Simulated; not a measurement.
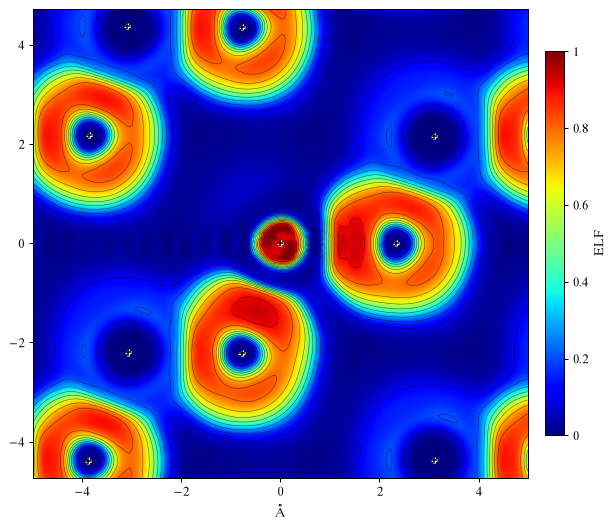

The electron localisation function on a plane through atoms (crosses mark nuclei in the plane).

Computed with an electronic-structure code, DFT PBEsol, scalar-relativistic, plane waves, PAW.

Candidates:
A. Ga2O3, a = 7.54 Å, b = 7.65 Å, c = 8.42 Å, α = 72.48°, β = 75.38°, γ = 67.31°. Space group C2/m; a structure from a database of computed crystals, not necessarily the ambient phase.
B. ZrGa15O24 (cell with a defect), a = 7.54 Å, b = 7.65 Å, c = 8.42 Å, α = 72.48°, β = 75.38°, γ = 67.31°. The program warned that a starting moment wasn't kept; spin-polarised, but the moments vanished.
C. LiZn15S16 (cell charge −1, with a compensating background) (cell with a defect), a = 9.28 Å, b = 9.28 Å, c = 9.28 Å, α = 109.47°, β = 109.47°, γ = 109.47°. 

Which system is this?

Candidate C: LiZn15S16 on the (11̄0) plane of the calculation cell, which holds Li, Zn and S. Zn–S (2.28 Å): the ELF peaks at about 0.90 in the valence shell of S, 0.8 Å from its nucleus, and is about 0.55 at the midpoint. Li–S (2.34 Å): the ELF peaks at about 0.95 in the valence shell of S, 0.9 Å from its nucleus, and falls to about 0.05 next to Li: a largely ionic contact.

Wall time of the runs: PBEsol single point (40 atoms), 5.7 s; PBEsol relaxation (2 runs, 32 to 40 atoms), 23 s to 2 min each. They ran on 8 threads of Arm Neoverse V1 or Arm Neoverse V2. This isn't a like-for-like benchmark. The hosts were shared, and the program was a development build.
